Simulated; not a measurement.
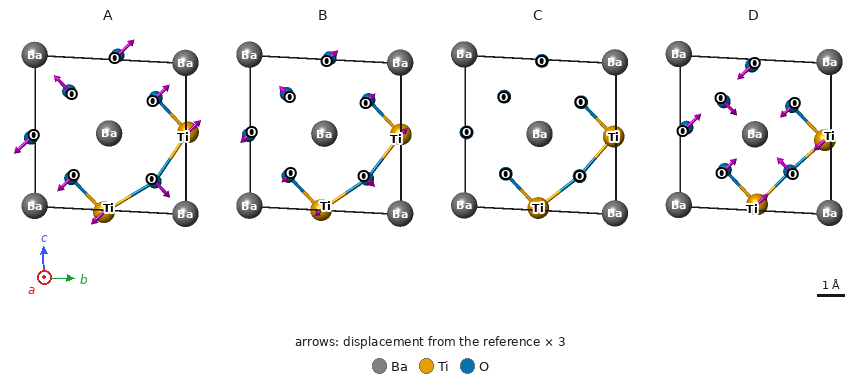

A scan of crystalline BaTiO₃ (P4mm): a normal mode of wave vector (0, 1/2, 1/2) of the primitive cell, folded into a doubled cell, is frozen in with the cell fixed, the amplitude being the largest displacement of an atom. Style: ball-and-stick. Shown: the cell of the calculation, along the a axis. Purple arrows: displacements from the reference.

Level of theory: DFT PBE, scalar-relativistic, plane waves, PAW. Settings: plane-wave cutoff 420 eV; k-point mesh 8 × 6 × 6; occupations gaussian; smearing width 0.05 eV; no spin polarisation. Energies (free energies at the smearing named) are counted from the relaxed crystal.

Q: Order these geometries by energy, lowest first.

A: Lowest first: C (the amplitude 0.00 Å, 0.00 eV/cell), B (the amplitude −0.15 Å, 1.07 eV/cell), D (the amplitude 0.2625 Å, 3.29 eV/cell), A (the amplitude −0.30 Å, 4.30 eV/cell). Over the whole scan: the harmonic wavenumber of the mode is 428 cm⁻¹, a stable vibration. The lowest computed point lies at the amplitude 0.00 Å (0.00 eV/cell). The well is symmetric. At the highest point the shortest interatomic distance is 1.76 Å, against 1.81 Å in the reference. The distortion takes the space group from P4mm to Amm2.

Wall times, where recorded: PBE single point (9 runs, 10 atoms), 19 to 29 s each; PBE phonon run, 7.5 min. They ran on 2 threads of Arm Neoverse V2. Launch command: `dft run input.yaml --threads 2 --pin off --max-ram 5120MiB --backend cpu --events-out ev --progress --plain --runs-dir out`. Each time covers all that its run computed. The hosts were shared, and the program was a development build.
